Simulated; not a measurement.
A series of calculations on Co

Part 1: Relaxation

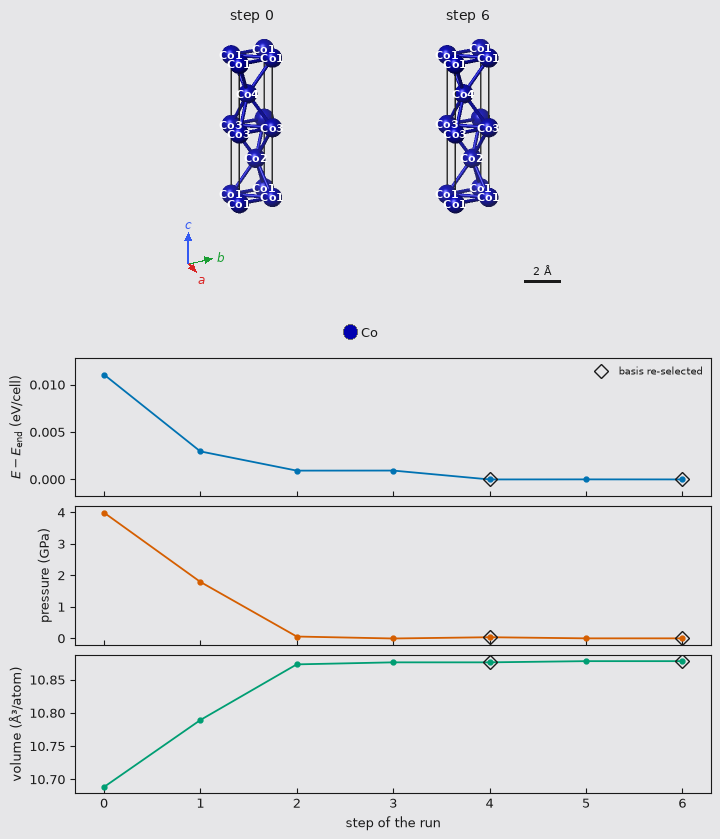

First and last geometry of a relaxation of crystalline Co (set up in P6_3/mmc), with the history of the run. Style: ball-and-stick. Shown: the cell of the calculation, slightly off an axis.

Computed with an electronic-structure code, DFT PBE, scalar-relativistic, plane waves, PAW.

Input file:
```yaml
crystal:
  lattice:
    - [2.4705617809, 0.0, 0.0]
    - [-1.2352808905, 2.1395692639, 0.0]
    - [0.0, 0.0, 8.0882338]
  atoms:
    - { symbol: Co, position: [0.0, 0.0, 0.0], spin: 1.93 }
    - { symbol: Co, position: [0.33333333, 0.66666667, 0.25], spin: 1.95 }
    - { symbol: Co, position: [0.0, 0.0, 0.5], spin: 1.93 }
    - { symbol: Co, position: [0.66666667, 0.33333333, 0.75], spin: 1.95 }
basis:
  ecutwfc: 420
kpoints:
  mp_grid: { grid: [18, 18, 6] }
hamiltonian:
  xc: pbe
scf:
  occupations: { method: gaussian, width: 0.1 }
output:
  forces: true
  stress: true
  eigenvalues: true
  populations: true
magnetization:
  spin_polarized: true
relax:
  adjacent_minimum: "off"
  f_tol: 0.005
  max_steps: 80
  cell: { stress_tol: 0.05 }
```

Run as
```bash
dft run input.yaml --threads 1 --pin off --max-ram 2560MiB --backend cpu --events-out ev --progress --plain --runs-dir out
```

> Read the history and describe the run.

It converged. The atoms keep their places relative to the cell (all moves are under 0.005 Å). The volume changes by +1.8 %, with a = b 2.471 → 2.492 Å (+0.9 %), c 8.088 → 8.093 Å (+0.1 %). Among the contacts that change: Co1–Co1 2.471 → 2.492 Å, Co1–Co2 2.475 → 2.483 Å. The space group stays P6_3/mmc (No. 194). After 4 accepted moves (6 points after the start) the energy has fallen by 11.1 meV per cell of the calculation. All forces vanish by symmetry, so only the cell relaxes. The pressure goes from 3.99 to 0.00 GPa. The SCF was repeated twice at an unchanged geometry on a basis and grid sized afresh for the cell, which shifted the energy by 0.9 meV per cell of the calculation at most. Cost: 2.3 min on 1 thread of Intel(R) Xeon(R) 6975P-C (Granite Rapids), on a shared host, peak memory 0.76 GiB.

```json
{"step": "0", "E − E(0), meV/atom": "0.00", "pressure, GPa": "3.99", "volume, Å³/atom": "10.688", "note": ""}
{"step": "1", "E − E(0), meV/atom": "-2.03", "pressure, GPa": "1.79", "volume, Å³/atom": "10.789", "note": ""}
{"step": "2", "E − E(0), meV/atom": "-2.54", "pressure, GPa": "0.06", "volume, Å³/atom": "10.873", "note": ""}
{"step": "3", "E − E(0), meV/atom": "-2.53", "pressure, GPa": "0.00", "volume, Å³/atom": "10.876", "note": ""}
{"step": "4", "E − E(0), meV/atom": "-2.77", "pressure, GPa": "0.04", "volume, Å³/atom": "10.876", "note": "same geometry, new basis"}
{"step": "5", "E − E(0), meV/atom": "-2.77", "pressure, GPa": "0.00", "volume, Å³/atom": "10.878", "note": ""}
{"step": "6", "E − E(0), meV/atom": "-2.77", "pressure, GPa": "0.00", "volume, Å³/atom": "10.878", "note": "same geometry, new basis"}
```

Part 2: Relaxation

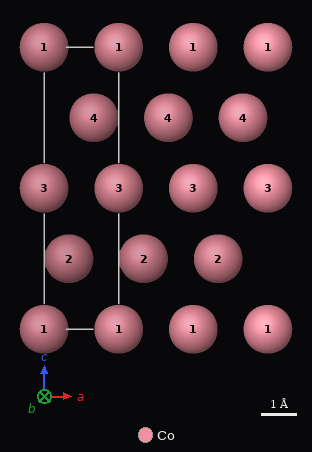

Starting structure of crystalline Co (set up in P6_3/mmc). A spheres-only model of the cell of the calculation, repeated 3 × 1 × 1 with one cell outlined, seen along the b axis.

All numbers below come from DFT PBEsol, scalar-relativistic, plane waves, PAW.

Input file:
```yaml
crystal:
  lattice:
    - [2.4705617809, 0.0, 0.0]
    - [-1.2352808905, 2.1395692639, 0.0]
    - [0.0, 0.0, 8.0882338]
  atoms:
    - { symbol: Co, position: [0.0, 0.0, 0.0], spin: 1.92 }
    - { symbol: Co, position: [0.33333333, 0.66666667, 0.25], spin: 1.94 }
    - { symbol: Co, position: [0.0, 0.0, 0.5], spin: 1.92 }
    - { symbol: Co, position: [0.66666667, 0.33333333, 0.75], spin: 1.94 }
basis:
  ecutwfc: 420
kpoints:
  mp_grid: { grid: [18, 18, 6] }
hamiltonian:
  xc: pbesol
scf:
  occupations: { method: gaussian, width: 0.1 }
output:
  forces: true
  stress: true
  eigenvalues: true
  populations: true
  write_density: true
  write_potential: true
  elf: true
  volumetric_format: npy
magnetization:
  spin_polarized: true
relax:
  adjacent_minimum: "off"
  f_tol: 0.005
  max_steps: 80
  cell: { stress_tol: 0.05 }
```

Run as
```bash
dft run input.yaml --threads 1 --pin off --max-ram 2560MiB --backend cpu --events-out ev --progress --plain --runs-dir out
```

### What does the optimiser find from here?

The energy falls by 26.3 meV per cell of the calculation in 4 accepted moves (6 points after the start). All forces vanish by symmetry, so only the cell relaxes. The pressure goes from −6.38 to 0.00 GPa. The SCF was repeated twice at an unchanged geometry on a basis and grid sized afresh for the cell, which shifted the energy by 1.3 meV per cell of the calculation at most. The atoms keep their places relative to the cell (all moves are under 0.005 Å). The drawn cell changes as follows: a = b 2.471 → 2.455 Å (−0.6 %), c 8.088 → 7.965 Å (−1.5 %); the volume changes by −2.7 %. Near-neighbour distances that change, for instance: Co1–Co2 2.475 → 2.444 Å, Co1–Co1 2.471 → 2.455 Å. The space group stays P6_3/mmc (No. 194). The run took 2.4 min on 1 thread of Intel(R) Xeon(R) 6975P-C (Granite Rapids), on a shared host, peak memory 0.76 GiB.

After the run, drawn alike:

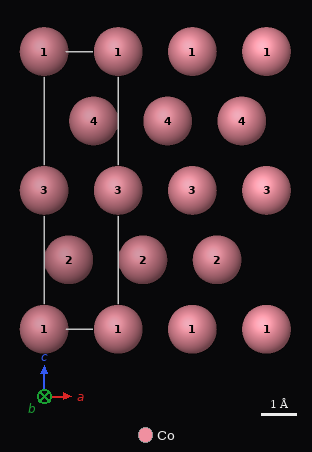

Part 3: Series

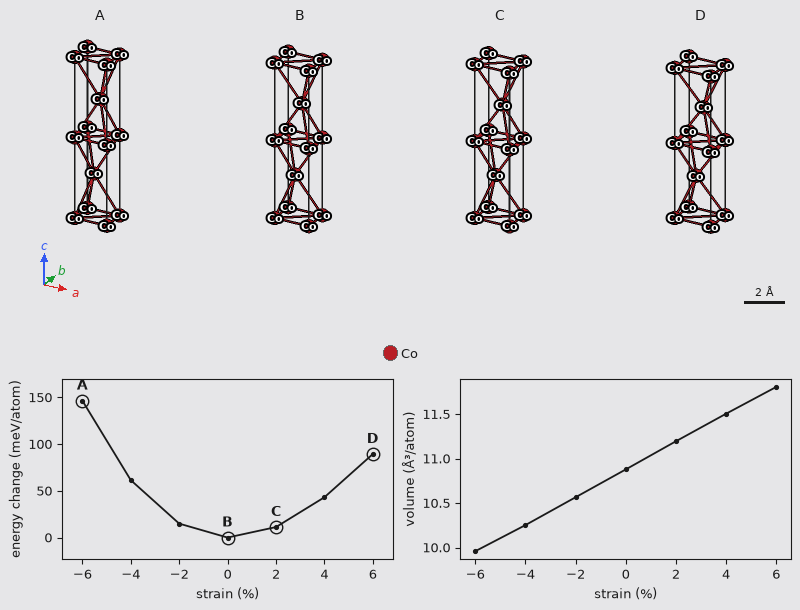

Members of a series of calculations on solid Co (set up in P6_3/mmc), marked on the first curve. A ball-and-stick model of the cell of the calculation, seen slightly off an axis.

Method: DFT PBE, scalar-relativistic, plane waves, PAW. (plane-wave cutoff 420 eV; k-point mesh 24 × 24 × 8; occupations gaussian; smearing width 0.1 eV; collinear spin)

### Describe the series.

Biaxial strain in the a–b plane, c and atoms relaxed. A (strain −6.0 %): energy change 147 meV/atom, volume 9.96 Å³ per atom. B (strain 0.0 %): energy change 0.0 meV/atom, volume 10.88 Å³ per atom. C (strain 2.0 %): energy change 11.2 meV/atom, volume 11.19 Å³ per atom. D (strain 6.0 %): energy change 89.3 meV/atom, volume 11.81 Å³ per atom. The rest compares A with D. The drawn cell changes as follows: a = b 2.342 → 2.641 Å (+12.8 %), c 8.385 → 7.817 Å (−6.8 %); the volume changes by +18.6 %. Near-neighbour distances before and after: Co–Co 2.342 → 2.641 Å, Co–Co 2.495 → 2.479 Å.
